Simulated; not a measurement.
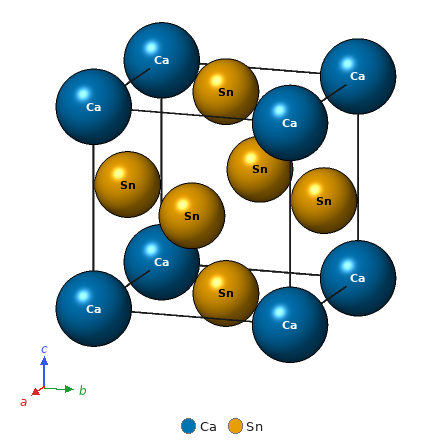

The structure above is drawn in spheres-only style and viewed slightly off an axis. The lines enclose the conventional unit cell; boundary atoms appear with their images.

CaSn3, Cu₃Au (L1₂) type, space group Pm-3m (No. 221), a = 4.774 Å, b = 4.774 Å, c = 4.774 Å, α = 90.00°, β = 90.00°, γ = 90.00°. Provenance: a structure as deposited in the Crystallography Open Database. Earlier steps of the study may have refined or changed the cell and positions. It was run through an electronic-structure code as a DFT input.

This one geometry was computed with an electronic-structure code (DFT, plane waves, PAW) at four levels of theory: r2SCAN, PBEsol, PBE and PBE with spin-orbit coupling.

> Which level gives the highest pressure at this volume, and what does that say about its equilibrium volume?

Highest: PBE (0.0 GPa) and PBE with spin-orbit coupling (0.0 GPa), which points to the largest equilibrium volume. Lowest, with the smallest volume: PBEsol (-2.5 GPa). Levels within 0.5 GPa of each other can't be told apart.

> How does the band gap change with the level of theory?

All levels give a metal.

> Collect the results in a table.

| level | cutoff (eV) | k-mesh of the run's cell | gap (eV) | pressure (GPa) |
| --- | --- | --- | --- | --- |
| r2SCAN | 500 | 10×10×10 | metal | -1.1 |
| PBEsol | 420 | 10×10×10 | metal | -2.5 |
| PBE | 420 | 10×10×10 | metal | 0.0 |
| PBE with spin-orbit coupling | 420 | 10×10×10 | metal | 0.0 |

Gaps are taken on the k-mesh or band path of each run.

Wall-clock times with 4 atoms in the input: PBE single point, 38 s; PBEsol single point, 39 s; r2SCAN single point, 74 s; PBE single point with spin-orbit coupling, 2.9 min. They ran on one thread (processor not recorded). This isn't a like-for-like benchmark. The program was a development build.
